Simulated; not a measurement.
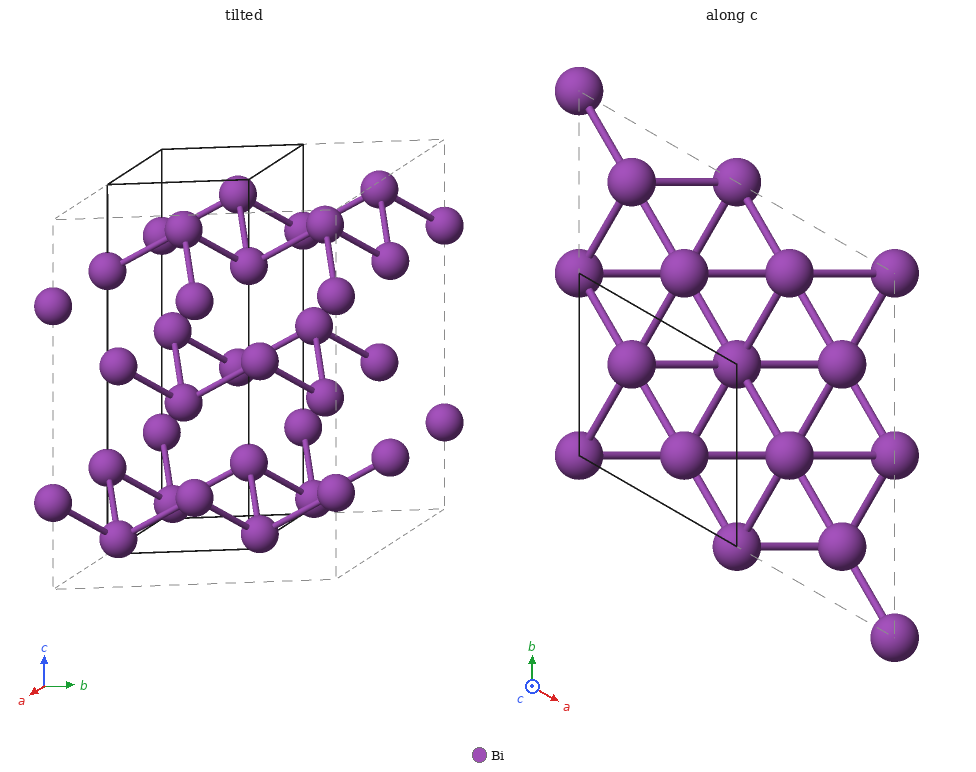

The image is a ball-and-stick drawing of a crystal, viewed slightly off an axis and along the c axis. The solid frame is a single conventional unit cell within a 2×2×1 block.

- The element is bismuth.
- It is rhombohedral (trigonal R), space group R-3m (No. 166).
- It belongs to the family called α-arsenic (A7) type.
- The cell holds six atoms.
- The neighbours of Bi are three Bi in a trigonal pyramidal arrangement.
- The bonds build Bi layers parallel to (001).

Origin of the cell: a measured structure from the Crystallography Open Database. The cell was then strained or its atoms displaced on purpose. The program was used for an electronic-structure calculation on it.

Timing: the run behind this (2 atoms in its input) took 6.2 s (wall time) on one thread of Intel Xeon 6975P-C (Granite Rapids), with a peak memory of 0.55 GiB. The host was shared with other jobs. The program was a development build.
